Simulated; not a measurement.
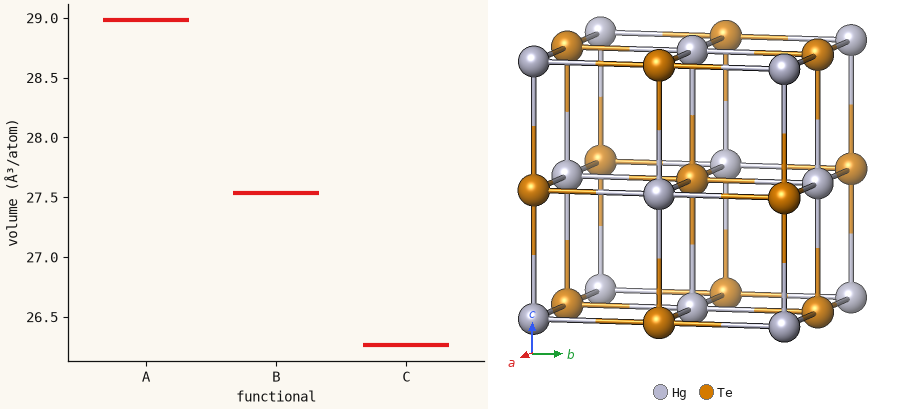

The figure shows the volume by functional for HgTe, space group Fm-3m (No. 225). The labels are replaced by letters. In alphabetical order the cases are: LDA; PBE; PBE+D3(BJ). The conventional cell is drawn beside the plot.

The cell holds 2 atoms.

Calculation: volume and cell lengths of one structure relaxed by several density functionals; plane waves with PAW datasets, Γ-centred k mesh. All runs: no spin polarisation.

occupations Gaussian; smearing width 0.1 eV.

The space group named is that of the starting cell.

Q: Which letter stands for which functional?

A: A: PBE (29.0 Å³/atom); B: PBE+D3(BJ) (27.5 Å³/atom); C: LDA (26.3 Å³/atom).

Cost: 3 of the runs behind this (inputs of 2 atoms) took 6.8 to 28 s of wall time each, on one thread of Arm Neoverse V1 or Intel Xeon 6975P-C (Granite Rapids). The hosts were shared with other jobs. The program was a development build.
